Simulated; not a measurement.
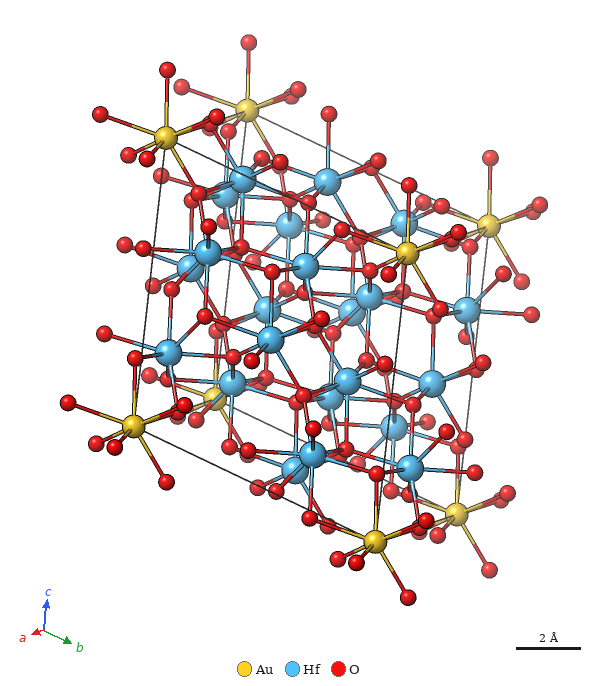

Drawn in the ball-and-stick manner and seen slightly off an axis. The frame is the cell (the run's own, in a reduced setting); atoms at its boundary are shown with their periodic copies. Some atoms of the next cells are drawn as well.

Unit-cell dimensions: a = 8.498 Å, b = 8.498 Å, c = 9.476 Å, α = 108.21°, β = 110.82°, γ = 104.79°.

The composition is Hf15AuO32.

Q: Which atoms are bonded to Au?

A: Each Au has seven O at about 2.0 to 2.2 Å. Some metal-metal contacts may not be counted.

Q: To which atoms is each Hf bonded?

A: Seven O at about 2.0 to 2.2 Å. Some metal-metal contacts may not be counted.

Q: How far does the bonding extend?

A: The bonds build a three-dimensional framework.

Provenance: a structure as deposited in the Crystallography Open Database, repeated into a supercell with a point defect put in. Earlier steps of the study, as a rule a relaxation of our own, may have changed the cell and positions, so they can lie some per cent off the listed ones. It was run through an electronic-structure code as a DFT input.

At this level of theory the run's own cell isn't at rest (compressed, at 6 GPa and forces up to 2.8 eV/Å), so its distances can differ from those at equilibrium, the more so the softer the solid.

Timing: the run behind this (48 atoms in its input) took 4.3 min (wall time) on 4 threads of Arm Neoverse V2, with a peak memory of 4.8 GiB. The command was `dft run input.yaml --threads 4 --pin off --max-ram 10240MiB --backend cpu --events-out ev --progress --plain --runs-dir out`. The host was shared with other jobs. The program was a development build.
